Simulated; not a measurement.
System: RbFeF₄.

```yaml
crystal:
  lattice:
    - [3.89406, 0.00000, 0.00000]
    - [0.00000, 3.89406, 0.00000]
    - [0.00000, 0.00000, 6.37808]
  atoms:
    - { symbol: Rb, position: [0.00000, 0.00000, 0.00000] }
    - { symbol: Fe, position: [0.50000, 0.50000, 0.50000] }
    - { symbol: F, position: [0.50000, 0.50000, 0.79595] }
    - { symbol: F, position: [0.50000, 0.50000, 0.20405] }
    - { symbol: F, position: [0.50000, 0.00000, 0.50000] }
    - { symbol: F, position: [0.00000, 0.50000, 0.50000] }
```

Space group P4/mmm; a cell that goes back to a database of computed crystals (as listed there, or changed since), not necessarily the ambient phase; spin-polarised.

The calculation used DFT r2SCAN, scalar-relativistic, plane waves, PAW.

Question: What will maps of the valence pseudo-density, electron localisation function and spin density show?

Answer: Fe–F (1.95 Å): ρ at the midpoint is about 0.57 e/Å³; the ELF peaks at about 0.80 in the valence shell of F, 0.6 Å from its nucleus, and is about 0.10 at the midpoint; no shared electron pair shows on this line.
The largest spin moments sit on Fe: +4.0 μB in one cell of 6 atoms, with smaller moments on F (up to +0.16 μB): parallel main moments, as the calculation's own cell holds one site of this kind. The cell of the calculation (6 atoms) carries 5.0 μB of net spin moment.

Question: Does the calculation make it a metal, or give it a gap?

Answer: It is gapped, with a Kohn–Sham gap of 1.1 eV at the computed k-points, an upper bound to the gap of this method.

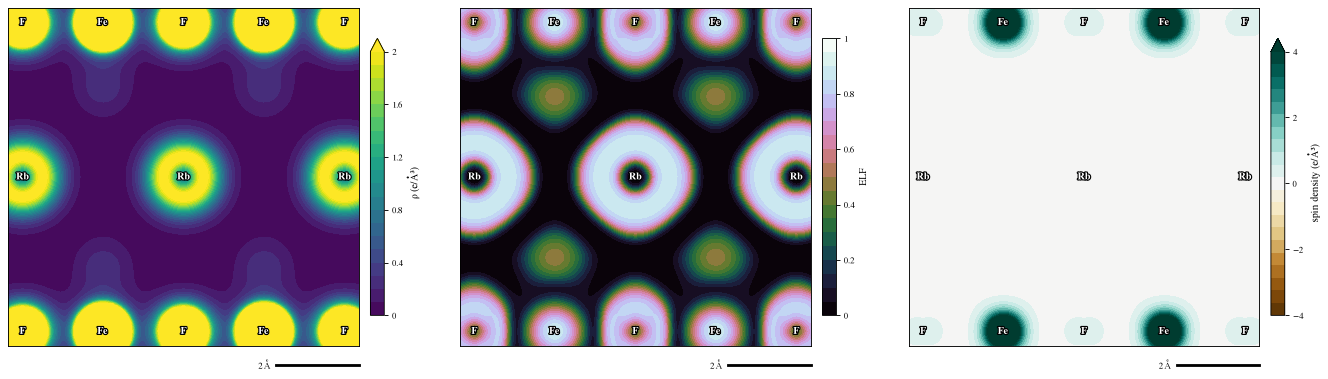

Computed valence pseudo-density, electron localisation function and spin density on the (101̄) plane of the conventional cell, in this order. 

Core electrons are frozen (PAW), and the valence fields are smoothed inside the atomic spheres.

Timing: the r2SCAN single point behind this (6 atoms in its input) needed 1.9 min on one thread of Arm Neoverse V2, with a peak memory of 0.85 GiB. Command: `dft run input.yaml --threads 1 --pin off --max-ram 2560MiB --backend cpu --events-out ev --progress --plain --runs-dir out`. The host was shared, so the time is rough. The program was a development build.
